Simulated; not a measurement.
```
CELL_PARAMETERS angstrom
4.27573 0.00000 0.00000
0.00000 4.27573 0.00000
0.00000 0.00000 4.27573
ATOMIC_POSITIONS crystal
W 0.00000 0.00000 0.00000
W 0.50000 0.50000 0.00000
W 0.50000 0.00000 0.50000
W 0.00000 0.50000 0.50000
C 0.50000 0.00000 0.00000
C 0.00000 0.50000 0.00000
C 0.00000 0.00000 0.50000
C 0.50000 0.50000 0.50000
```

Space group Fm-3m; a structure from a database of computed crystals, not necessarily the ambient phase; changed on purpose from its base cell (strain -0.025 along x and y, -0.025 along z, atoms carried along); computed pressure about 21 GPa in this cell.

Theory: DFT PBEsol, scalar-relativistic, plane waves, PAW.

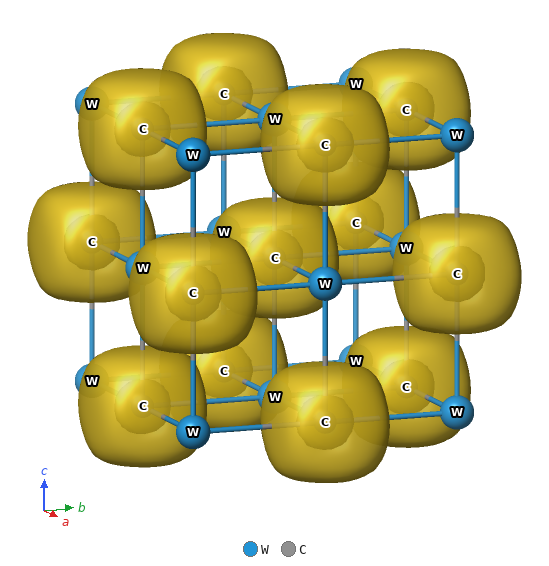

WC. Isosurface of the ELF at 0.55 (yellow), seen slightly off an axis. Core shells and regions of very low density are left out. Sticks mark near contacts.

Core electrons are frozen (PAW), and the valence fields are smoothed inside the atomic spheres.

Question: Describe the localisation domains.

Answer: At this value the surface marks out four regions wrapped around C (the valence shell of each), counted in one cell of 8 atoms. Regions shared between cells count once.

Values along some short contacts:
W–C (2.14 Å): the ELF peaks at about 0.75 in the valence shell of C, 0.7 Å from its nucleus, and is about 0.25 at the midpoint.

Timing: the PBEsol single point behind this (2 atoms in its input) took 2.6 s of wall time on one thread of AMD EPYC 9R45 (Zen 5), with a peak memory of 0.41 GiB. The command was `dft run input.yaml --threads 1 --pin off --max-ram 2560MiB --backend cpu --events-out ev --progress --plain --runs-dir out`. The host was shared with other jobs. The program was a development build.
